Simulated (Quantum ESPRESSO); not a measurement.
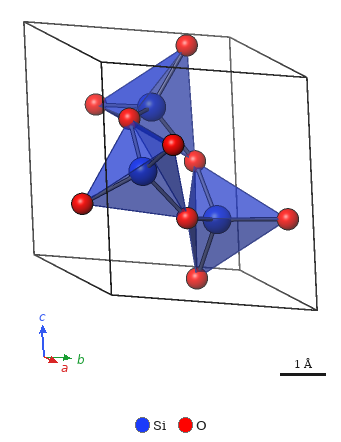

Fig. 1: The input geometry (polyhedral view of the cell of the calculation, seen slightly off an axis; polyhedra are completed across the faces of the cell).

# Single-point calculation, with input and output: SiO₂

The run: single-point calculation of SiO₂ (9 atoms in the cell). Method and program: Kohn-Sham DFT of a periodic cell, LDA, GBRV 1.5 LDA, no spin polarisation (Quantum ESPRESSO 7.5).

The structure derives from a Materials Project entry.

**Output**
```
This program is part of the open-source Quantum ESPRESSO suite
     for quantum simulation of materials; please cite
         "P. Giannozzi et al., J. Phys.:Condens. Matter 21 395502 (2009);
         "P. Giannozzi et al., J. Phys.:Condens. Matter 29 465901 (2017);
         "P. Giannozzi et al., J. Chem. Phys. 152 154105 (2020);
          URL
     in publications or presentations arising from this work. More details at

     Message from routine setup:
     using ibrav=0 with symmetry is DISCOURAGED, use correct ibrav instead

     K-points division:     npool     =       2
     Subspace diagonalization in iterative solution of the eigenvalue problem:
     a serial algorithm will be used

     G-vector sticks info
     --------------------
     sticks:   dense  smooth     PW     G-vecs:    dense   smooth      PW
     Sum        2835    1417    411               111479    39387    6131

     Using Slab Decomposition

     bravais-lattice index     =            0
     lattice parameter (alat)  =       9.9852  a.u.
     unit-cell volume          =     966.7503 (a.u.)^3
     number of atoms/cell      =            9
     number of atomic types    =            2
     number of electrons       =        48.00
     number of Kohn-Sham states=           33
     kinetic-energy cutoff     =      45.0000  Ry
     charge density cutoff     =     360.0000  Ry
     scf convergence threshold =      1.8E-09
     mixing beta               =       0.5000
     number of iterations used =            8  plain     mixing
     Exchange-correlation= SLA  PZ   NOGX NOGC
                           (   1   1   0   0   0   0   0)

     celldm(1)=   9.985170  celldm(2)=   0.000000  celldm(3)=   0.000000
     celldm(4)=   0.000000  celldm(5)=   0.000000  celldm(6)=   0.000000

     crystal axes: (cart. coord. in units of alat)
               a(1) = (   0.752390   0.434393   0.495189 )
               a(2) = (  -0.752390   0.434393   0.495189 )
               a(3) = (   0.000000  -0.868785   0.495189 )

     reciprocal axes: (cart. coord. in units 2 pi/alat)
               b(1) = (  0.664549  0.383678  0.673143 )
               b(2) = ( -0.664549  0.383678  0.673143 )
               b(3) = (  0.000000 -0.767355  0.673143 )

     PseudoPot. # 1 for Si read from file:
     si_lda_v1.uspp.F.UPF
     Pseudo is Ultrasoft + core correction, Zval =  4.0
     Generated by new atomic code, or converted to UPF format
     Using radial grid of  899 points,  6 beta functions with:
                l(1) =   0
                l(2) =   0
                l(3) =   1
                l(4) =   1
                l(5) =   2
                l(6) =   2
     Q(r) pseudized with  8 coefficients,  rinner =    0.900   0.900   0.900
                                                       0.900   0.900

     PseudoPot. # 2 for O  read from file:
     o_lda_v1.2.uspp.F.UPF
     Pseudo is Ultrasoft + core correction, Zval =  6.0
     Generated by new atomic code, or converted to UPF format
     Using radial grid of  737 points,  5 beta functions with:
                l(1) =   0
                l(2) =   0
                l(3) =   1
                l(4) =   1
                l(5) =   2
     Q(r) pseudized with  8 coefficients,  rinner =    0.900   0.900   0.900
                                                       0.900   0.900

     atomic species   valence    mass     pseudopotential
     Si                4.00    28.08500     Si( 1.00)
     O                 6.00    15.99900     O ( 1.00)

      6 Sym. Ops. (no inversion) found

   Cartesian axes

     site n.     atom                  positions (alat units)
         1        Si     tau(   1) = (  -0.1622686  -0.2810575   0.7427838  )
         2        Si     tau(   2) = (  -0.1622686   0.2810575   0.7427838  )
         3        Si     tau(   3) = (   0.3245373   0.0000000   0.7427838  )
         4        O      tau(   4) = (  -0.2505183   0.4343926   0.4951892  )
         5        O      tau(   5) = (   0.5014541  -0.0002411   0.4951892  )
         6        O      tau(   6) = (  -0.2509359  -0.4341515   0.4951892  )
         7        O      tau(   7) = (   0.1433392   0.2482707   0.7427838  )
         8        O      tau(   8) = (   0.1433392  -0.2482707   0.7427838  )
         9        O      tau(   9) = (  -0.2866783   0.0000000   0.7427838  )

     number of k points=    19  Fermi-Dirac smearing, width (Ry)=  0.0037
                       cart. coord. in units 2pi/alat
        k(    1) = (   0.0000000   0.0000000   0.0000000), wk =   0.0160000
        k(    2) = (   0.0000000  -0.1534710   0.1346287), wk =   0.0960000
        k(    3) = (   0.0000000  -0.3069420   0.2692573), wk =   0.0960000
        k(    4) = (  -0.1329098  -0.0767355   0.2692573), wk =   0.0960000
        k(    5) = (  -0.1329098  -0.2302065   0.4038860), wk =   0.1920000
        k(    6) = (  -0.1329098   0.3836775  -0.1346287), wk =   0.1920000
        k(    7) = (  -0.1329098   0.2302065   0.0000000), wk =   0.0960000
        k(    8) = (  -0.2658196  -0.1534710   0.5385147), wk =   0.0960000
        k(    9) = (  -0.2658196   0.4604130  -0.0000000), wk =   0.0960000
        k(   10) = (   0.0000000   0.0000000   0.4038860), wk =   0.0320000
        k(   11) = (   0.0000000  -0.1534710   0.5385147), wk =   0.0960000
        k(   12) = (   0.0000000   0.4604130  -0.0000000), wk =   0.0960000
        k(   13) = (   0.0000000   0.3069420   0.1346287), wk =   0.0960000
        k(   14) = (  -0.1329098  -0.0767355   0.6731433), wk =   0.0960000
        k(   15) = (  -0.1329098   0.5371485   0.1346287), wk =   0.1920000
        k(   16) = (  -0.1329098   0.3836775   0.2692573), wk =   0.1920000
        k(   17) = (   0.3987294   0.2302065  -0.4038860), wk =   0.0960000
        k(   18) = (   0.0000000   0.0000000   0.8077720), wk =   0.0320000
        k(   19) = (   0.0000000   0.6138840   0.2692573), wk =   0.0960000

     Dense  grid:   111479 G-vectors     FFT dimensions: (  64,  64,  64)

     Smooth grid:    39387 G-vectors     FFT dimensions: (  45,  45,  45)

     Check: negative core charge=   -0.000001

     Initial potential from superposition of free atoms

     starting charge      47.9982, renormalised to      48.0000
     Starting wfcs are   36 randomized atomic wfcs

     Self-consistent Calculation

     iteration #  1     ecut=    45.00 Ry     beta= 0.50
     Davidson diagonalization with overlap
     ethr =  1.00E-02,  avg # of iterations =  3.6

     total energy              =    -222.88952289 Ry
     estimated scf accuracy    <       2.37495308 Ry

     iteration #  2     ecut=    45.00 Ry     beta= 0.50
     Davidson diagonalization with overlap
     ethr =  4.95E-03,  avg # of iterations =  2.0

     total energy              =    -223.57113565 Ry
     estimated scf accuracy    <       0.28701398 Ry

     iteration #  3     ecut=    45.00 Ry     beta= 0.50
     Davidson diagonalization with overlap
     ethr =  5.98E-04,  avg # of iterations =  4.9

     total energy              =    -223.60125742 Ry
     estimated scf accuracy    <       0.01899122 Ry

     iteration #  4     ecut=    45.00 Ry     beta= 0.50
     Davidson diagonalization with overlap
     ethr =  3.96E-05,  avg # of iterations =  9.2

     total energy              =    -223.60432795 Ry
     estimated scf accuracy    <       0.00623809 Ry

     iteration #  5     ecut=    45.00 Ry     beta= 0.50
     Davidson diagonalization with overlap
     ethr =  1.30E-05,  avg # of iterations =  2.9

     total energy              =    -223.60493115 Ry
     estimated scf accuracy    <       0.00041283 Ry

     iteration #  6     ecut=    45.00 Ry     beta= 0.50
     Davidson diagonalization with overlap
     ethr =  8.60E-07,  avg # of iterations =  4.5

     total energy              =    -223.60505413 Ry
     estimated scf accuracy    <       0.00002664 Ry

     iteration #  7     ecut=    45.00 Ry     beta= 0.50
     Davidson diagonalization with overlap
     ethr =  5.55E-08,  avg # of iterations =  2.8

     total energy              =    -223.60505912 Ry
     estimated scf accuracy    <       0.00000304 Ry

     iteration #  8     ecut=    45.00 Ry     beta= 0.50
     Davidson diagonalization with overlap
     ethr =  6.34E-09,  avg # of iterations =  2.0

     total energy              =    -223.60505971 Ry
     estimated scf accuracy    <       0.00000010 Ry

     iteration #  9     ecut=    45.00 Ry     beta= 0.50
     Davidson diagonalization with overlap
     ethr =  2.14E-10,  avg # of iterations =  3.3

     total energy              =    -223.60505975 Ry
     estimated scf accuracy    <       0.00000004 Ry

     iteration # 10     ecut=    45.00 Ry     beta= 0.50
     Davidson diagonalization with overlap
     ethr =  7.51E-11,  avg # of iterations =  2.0

     total energy              =    -223.60505975 Ry
     estimated scf accuracy    <          2.7E-09 Ry

     iteration # 11     ecut=    45.00 Ry     beta= 0.50
     Davidson diagonalization with overlap
     ethr =  5.68E-12,  avg # of iterations =  2.7

     End of self-consistent calculation

          k = 0.0000 0.0000 0.0000 (  4895 PWs)   bands (ev):

   -19.1038 -17.4862 -17.4862 -17.0406 -16.8733 -16.8733  -8.3112  -8.3112
    -5.6859  -4.9788  -4.9788  -4.5819  -3.7248  -2.6283  -2.6283  -1.8517
    -1.7831  -1.7831  -1.7112  -0.8338  -0.8338  -0.3708  -0.3708  -0.0252
     5.5530   9.0487   9.1333   9.3123   9.3123  10.0474  10.0474  10.9045
    10.9046

          k = 0.0000-0.1535 0.1346 (  4932 PWs)   bands (ev):

   -19.0349 -17.7847 -17.2956 -17.0224 -16.9178 -16.8279  -8.6345  -7.7904
    -5.6797  -5.0928  -4.9292  -4.6442  -3.7049  -2.6818  -2.5350  -2.0437
    -1.7893  -1.7689  -1.6555  -0.8840  -0.8203  -0.6130  -0.2243  -0.1037
     5.9200   8.6990   9.0851   9.4379   9.5693   9.9951  10.3405  10.8217
    10.9034

          k = 0.0000-0.3069 0.2693 (  4930 PWs)   bands (ev):

   -18.8861 -18.0736 -17.2258 -16.9789 -16.9274 -16.8239  -8.7791  -7.2397
    -5.7303  -5.2260  -4.9101  -4.7638  -3.6778  -2.7375  -2.4265  -2.3154
    -1.7334  -1.7040  -1.6282  -1.0176  -0.8639  -0.7918  -0.2809  -0.0718
     6.8084   7.9874   8.7402   9.4716  10.0528  10.2627  10.7875  10.8842
    11.0095

          k =-0.1329-0.0767 0.2693 (  4945 PWs)   bands (ev):

   -18.9390 -18.0033 -17.2118 -16.9730 -16.9710 -16.8012  -8.8085  -7.3417
    -5.7996  -5.0856  -4.8511  -4.8001  -3.6985  -2.6774  -2.4481  -2.2322
    -1.8044  -1.7509  -1.5975  -0.9443  -0.8360  -0.7593  -0.2929  -0.0819
     6.3546   8.5608   9.0549   9.3929   9.7461  10.1576  10.4147  10.7557
    10.9586

          k =-0.1329-0.2302 0.4039 (  4941 PWs)   bands (ev):

   -18.7931 -18.1673 -17.2892 -16.9877 -16.8946 -16.8110  -8.7213  -6.9969
    -5.9298  -5.2024  -4.9445  -4.7909  -3.6816  -2.7447  -2.4942  -2.2958
    -1.8038  -1.7217  -1.4647  -1.0504  -0.9461  -0.7737  -0.4147  -0.0696
     7.2292   7.9771   8.7978   9.3993   9.8706  10.3512  10.6590  11.0372
    11.1650

          k =-0.1329 0.3837-0.1346 (  4938 PWs)   bands (ev):

   -18.8507 -18.0069 -17.4032 -16.9999 -16.8594 -16.8337  -8.4919  -7.3908
    -5.6585  -5.3382  -5.0595  -4.6636  -3.6685  -2.7943  -2.4378  -2.3616
    -1.8035  -1.6862  -1.5106  -0.9987  -0.8902  -0.7121  -0.4044  -0.1225
     6.9279   8.2551   8.7980   9.4511   9.7982  10.1561  10.7059  11.0406
    11.1834

          k =-0.1329 0.2302 0.0000 (  4924 PWs)   bands (ev):

   -18.9938 -17.6910 -17.5085 -17.0160 -16.8556 -16.8525  -8.2717  -8.0101
    -5.5736  -5.2083  -5.0710  -4.5840  -3.6843  -2.7213  -2.5603  -2.1228
    -1.8052  -1.6825  -1.6506  -0.8798  -0.8598  -0.4901  -0.4315  -0.1130
     6.1552   8.7024   9.0125   9.4936   9.6286   9.8323  10.5963  10.7937
    10.9848

          k =-0.2658-0.1535 0.5385 (  4927 PWs)   bands (ev):

   -18.6606 -18.2189 -17.4567 -16.9936 -16.8517 -16.8154  -8.4167  -6.9196
    -6.0791  -5.3073  -5.0315  -4.7416  -3.6760  -2.8587  -2.5328  -2.2832
    -1.8381  -1.7619  -1.2716  -1.0877  -0.9829  -0.8054  -0.4936  -0.1280
     7.9542   8.0310   8.5800   9.2886   9.6364  10.2100  10.8972  11.2892
    11.3745

          k =-0.2658 0.4604-0.0000 (  4926 PWs)   bands (ev):

   -18.7218 -18.0760 -17.5422 -16.9970 -16.8371 -16.8293  -8.2064  -7.3170
    -5.7981  -5.3941  -5.1240  -4.6633  -3.6632  -2.8922  -2.4753  -2.3544
    -1.8326  -1.7459  -1.3518  -1.0156  -0.9485  -0.7625  -0.4671  -0.1698
     7.4416   8.5850   8.6529   9.1923   9.5915  10.1395  11.0469  11.2065
    11.4632

          k = 0.0000 0.0000 0.4039 (  4904 PWs)   bands (ev):

   -18.8183 -18.1838 -17.1998 -17.0229 -16.9161 -16.7789  -8.8422  -6.9311
    -6.0372  -5.0817  -4.9324  -4.7889  -3.7215  -2.6420  -2.5850  -2.2846
    -1.7648  -1.6796  -1.4957  -1.0489  -0.8797  -0.7683  -0.4837  -0.0036
     6.8457   8.5099   8.9063   9.4134   9.7419  10.0180  10.4908  11.0133
    11.0993

          k = 0.0000-0.1535 0.5385 (  4931 PWs)   bands (ev):

   -18.6864 -18.2486 -17.3703 -17.0081 -16.8710 -16.7898  -8.5645  -6.8415
    -6.1206  -5.2812  -4.9686  -4.7501  -3.7193  -2.7933  -2.5581  -2.3026
    -1.7886  -1.7208  -1.2877  -1.0775  -0.9840  -0.7080  -0.6142  -0.0688
     7.7126   8.0278   8.7652   9.3845   9.6844  10.0849  10.5761  11.1738
    11.1960

          k = 0.0000 0.4604-0.0000 (  4935 PWs)   bands (ev):

   -18.7946 -17.9746 -17.5465 -17.0022 -16.8541 -16.8154  -8.2005  -7.5144
    -5.6394  -5.4234  -5.1343  -4.6314  -3.6769  -2.8221  -2.4490  -2.3955
    -1.8634  -1.6540  -1.4263  -0.9779  -0.9318  -0.6185  -0.5614  -0.1893
     7.1122   8.5405   8.8663   9.5461   9.6836   9.8773  10.6321  11.0421
    11.5098

          k = 0.0000 0.3069 0.1346 (  4924 PWs)   bands (ev):

   -18.9235 -17.8343 -17.4843 -16.9969 -16.8828 -16.8200  -8.3952  -7.6739
    -5.6261  -5.2566  -5.0574  -4.6364  -3.6692  -2.7234  -2.5244  -2.1955
    -1.8857  -1.6581  -1.5921  -0.9119  -0.8618  -0.6651  -0.3293  -0.2447
     6.4772   8.6621   9.2698   9.3974   9.5735   9.9604  10.5001  10.8359
    11.1228

          k =-0.1329-0.0767 0.6731 (  4932 PWs)   bands (ev):

   -18.5555 -18.2546 -17.5726 -16.9975 -16.8560 -16.7941  -8.1489  -7.0013
    -6.1261  -5.3963  -5.0420  -4.7158  -3.7132  -2.8757  -2.5385  -2.3098
    -1.8656  -1.7261  -1.1843  -1.0394  -0.9976  -0.8312  -0.6059  -0.2173
     8.1163   8.4865   8.6132   9.3278   9.6183   9.9389  10.6461  11.4208
    11.4857

          k =-0.1329 0.5371 0.1346 (  4922 PWs)   bands (ev):

   -18.6441 -18.0737 -17.6651 -16.9880 -16.8485 -16.8145  -8.0346  -7.2584
    -5.9354  -5.4017  -5.1091  -4.6955  -3.6600  -2.8623  -2.4596  -2.3706
    -1.9616  -1.6301  -1.3090  -1.0074  -0.9479  -0.8439  -0.5146  -0.3576
     7.6777   8.6246   8.9605   9.3433   9.7177  10.0786  10.7054  11.2386
    11.5235

          k =-0.1329 0.3837 0.2693 (  4928 PWs)   bands (ev):

   -18.7678 -18.0791 -17.4635 -16.9770 -16.8712 -16.8219  -8.4733  -7.1330
    -5.8766  -5.2923  -4.9828  -4.7748  -3.6474  -2.7650  -2.4334  -2.3396
    -1.9461  -1.6159  -1.4832  -1.0039  -0.8920  -0.8422  -0.4190  -0.2673
     7.2693   8.2108   9.0954   9.3619   9.9601  10.2509  10.5380  11.0766
    11.3213

          k = 0.3987 0.2302-0.4039 (  4921 PWs)   bands (ev):

   -18.6102 -18.1675 -17.6024 -16.9784 -16.8427 -16.8286  -8.2450  -6.8630
    -6.1891  -5.3492  -4.9545  -4.8315  -3.6414  -2.8182  -2.4666  -2.3305
    -2.0231  -1.5915  -1.2846  -1.0611  -0.9687  -0.8907  -0.5347  -0.3642
     7.9727   8.2046   8.8943   9.6537   9.7271  10.2771  10.6709  11.1577
    11.6059

          k = 0.0000 0.0000 0.8078 (  4909 PWs)   bands (ev):

   -18.3285 -18.2957 -17.8203 -16.9873 -16.8499 -16.8011  -7.5655  -7.2692
    -6.2149  -5.4927  -5.0579  -4.7209  -3.7020  -2.8782  -2.5018  -2.3482
    -2.0192  -1.5713  -1.0530  -0.9887  -0.9864  -0.9705  -0.7707  -0.4724
     8.4420   8.7301   8.9570   9.6435   9.7395   9.8864  10.2143  11.5759
    11.6958

          k = 0.0000 0.6139 0.2693 (  4908 PWs)   bands (ev):

   -18.4528 -18.1047 -17.8847 -16.9798 -16.8399 -16.8204  -7.7820  -6.9537
    -6.3363  -5.4803  -4.9722  -4.7995  -3.6517  -2.8465  -2.4346  -2.3970
    -2.1102  -1.3809  -1.2524  -0.9966  -0.9726  -0.9217  -0.7387  -0.6016
     8.2203   8.6903   9.2890   9.4334   9.9570  10.1629  10.4298  11.0679
    11.7772

     the Fermi energy is     4.3070 ev

!    total energy              =    -223.60505975 Ry
     estimated scf accuracy    <          7.4E-10 Ry
     smearing contrib. (-TS)   =      -0.00000000 Ry
     internal energy E=F+TS    =    -223.60505975 Ry

     The total energy is F=E-TS. E is the sum of the following terms:
     one-electron contribution =    -170.62270984 Ry
     hartree contribution      =     106.65317032 Ry
     xc contribution           =     -57.19992460 Ry
     ewald contribution        =    -102.43559563 Ry

     convergence has been achieved in  11 iterations

     Forces acting on atoms (cartesian axes, Ry/au):

     atom    1 type  1   force =     0.00299921    0.00519478    0.00000000
     atom    2 type  1   force =     0.00299921   -0.00519478   -0.00000000
     atom    3 type  1   force =    -0.00599842    0.00000000    0.00000000
     atom    4 type  2   force =     0.00175932   -0.00000000    0.00000000
     atom    5 type  2   force =    -0.00087966   -0.00152361    0.00000000
     atom    6 type  2   force =    -0.00087966    0.00152361    0.00000000
     atom    7 type  2   force =    -0.00082261   -0.00142480    0.00000000
     atom    8 type  2   force =    -0.00082261    0.00142480    0.00000000
     atom    9 type  2   force =     0.00164522    0.00000000    0.00000000

     Total force =     0.011196     Total SCF correction =     0.000053

     Computing stress (Cartesian axis) and pressure

          total   stress  (Ry/bohr**3)                   (kbar)     P=      -12.08
  -0.00008298  -0.00000000  -0.00000000          -12.21       -0.00       -0.00
  -0.00000000  -0.00008298   0.00000000           -0.00      -12.21        0.00
  -0.00000000   0.00000000  -0.00008030           -0.00        0.00      -11.81

=------------------------------------------------------------------------------=
   JOB DONE.
=------------------------------------------------------------------------------=
```

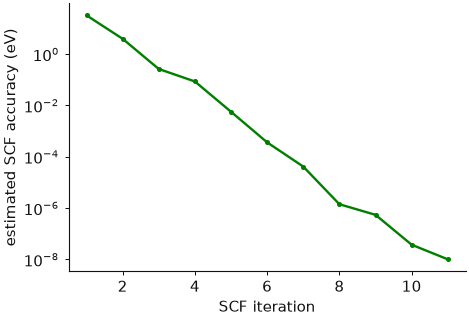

Fig. 2: Convergence of the self-consistent field: estimated SCF accuracy against the iteration. The field takes 11 iterations in all.

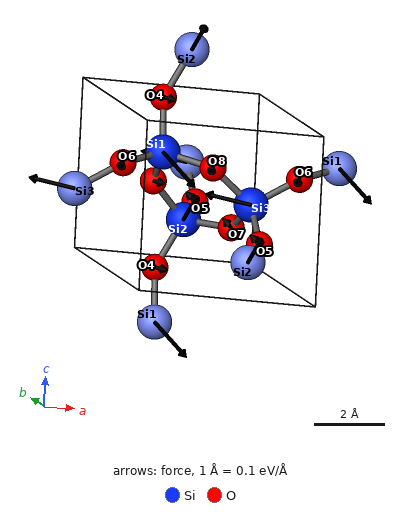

Fig. 3: Forces on the atoms as black arrows (ball-and-stick view of the cell of the calculation, seen slightly off an axis; neighbours outside the cell are drawn fainter; atoms are numbered from 1 in the order of the input). The largest act on all 3 Si atoms (0.15 eV/Å). The geometry is not a stationary point of this energy.

This output came from the following input.

**Input**
```
&CONTROL
  calculation = 'scf'
  prefix = 'pwscf'
  outdir = './tmp'
  pseudo_dir = './pseudo'
  tprnfor = .true.
  tstress = .true.
  disk_io = 'nowf'
/
&SYSTEM
  ibrav = 0
  nat = 9
  ntyp = 2
  ecutwfc = 45
  ecutrho = 360
  nbnd = 33
  occupations = 'smearing'
  smearing = 'fd'
  degauss = 0.00367493
/
&ELECTRONS
  conv_thr = 1.8d-09
  electron_maxstep = 120
  mixing_beta = 0.5
/
ATOMIC_SPECIES
Si    28.0850 si_lda_v1.uspp.F.UPF
O     15.9990 o_lda_v1.2.uspp.F.UPF
CELL_PARAMETERS angstrom
   3.9755720963    2.2952976200    2.6165425814
  -3.9755720963    2.2952976200    2.6165425814
   0.0000000000   -4.5905952400    2.6165425814
ATOMIC_POSITIONS crystal
Si     0.2843290800    0.5000000000    0.7156709200
Si     0.5000000000    0.7156709200    0.2843290800
Si     0.7156709200    0.2843290800    0.5000000000
O      0.3335183350    0.6664816650    0.0000000000
O      0.6664816650    0.0000000000    0.3335183350
O      0.0000000000    0.3335183350    0.6664816650
O      0.6905117700    0.5000000000    0.3094882300
O      0.5000000000    0.3094882300    0.6905117700
O      0.3094882300    0.6905117700    0.5000000000
K_POINTS automatic
5 5 5 0 0 0
```

Launch command:
```bash
OMP_NUM_THREADS=1 mpirun -n 2 pw.x -nk 2 -in pw.in > pw.out
```

**Results in brief**

- outcome: converged
- space group (tolerance 0.01 Å): R32 (155)
- electrons treated: 48
- free energy: −3042.3018 eV
- Fermi energy: 4.307 eV
- gap on the k-point mesh: 5.56 eV
- pressure: −1.21 GPa
- largest force (length of the vector): 0.154 eV/Å
- hardware: 2 threads of Arm Neoverse V1, 24 GiB of memory available, shared host
- wall time: 52 s (CPU time 1.7 min)
- peak memory: 0.58 GiB
